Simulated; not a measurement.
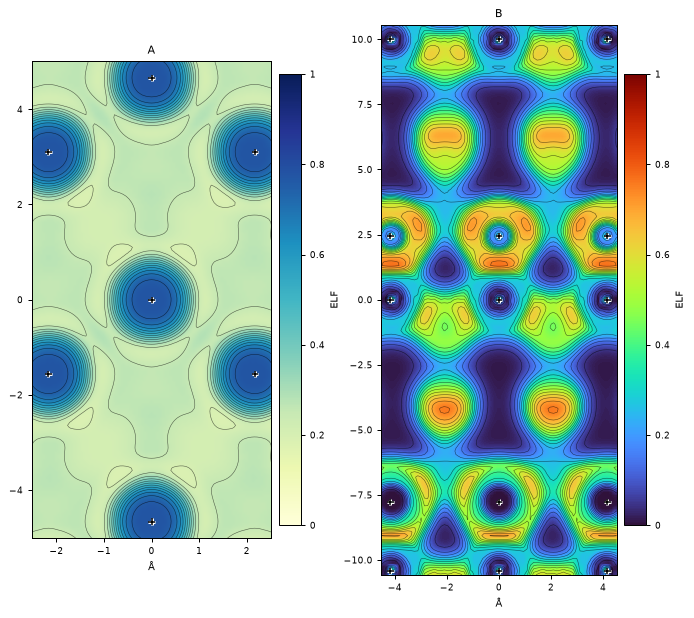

The electron localisation function of 2 systems, each on a plane through atoms (crosses mark nuclei in the plane).

All numbers below come from DFT PBEsol, scalar-relativistic, plane waves, PAW.

System 1: Rh, the (110) plane of the conventional cell. Space group P6₃/mmc; a cell that goes back to a database of computed crystals (as listed there, or changed since), not necessarily the ambient phase; computed without spin polarisation.

System 2: Ga2SbAs, the (100) plane of the conventional cell. Space group R3m.

```
Ga Sb As
1.0
     4.16623    0.00000    0.00000
    -2.08311    3.60806    0.00000
     0.00000    0.00000   20.43201
Ga Sb As
6 3 3
Direct
  0.00000 0.00000 0.00506
  0.66667 0.33333 0.33839
  0.33333 0.66667 0.67172
  0.33333 0.66667 0.16192
  0.00000 0.00000 0.49525
  0.66667 0.33333 0.82859
  0.33333 0.66667 0.29140
  0.00000 0.00000 0.62474
  0.66667 0.33333 0.95807
  0.00000 0.00000 0.12496
  0.66667 0.33333 0.45829
  0.33333 0.66667 0.79162
```

> Match each panel to its system.

Panel A is system 1, Rh: the plane holds Rh. Rh–Rh (2.67 Å): the ELF is about 0.30 at the midpoint; no localised pair shows between them. Panel B is system 2, Ga2SbAs: the plane holds Ga, Sb and As. Ga–As (2.45 Å): the ELF peaks at about 0.75 between the atoms.

Run times: of two timed runs behind this (inputs of 2 to 4 atoms), the shorter took 14 s of wall time and the longer 2.4 min, on one thread of Intel Xeon 6975P-C (Granite Rapids). Among them: PBEsol cell relaxation, 2.4 min. Launch command: `dft run input.yaml --threads 1 --pin off --max-ram 2560MiB --backend cpu --events-out ev --progress --plain --runs-dir out`. The hosts were shared, and the program was a development build.
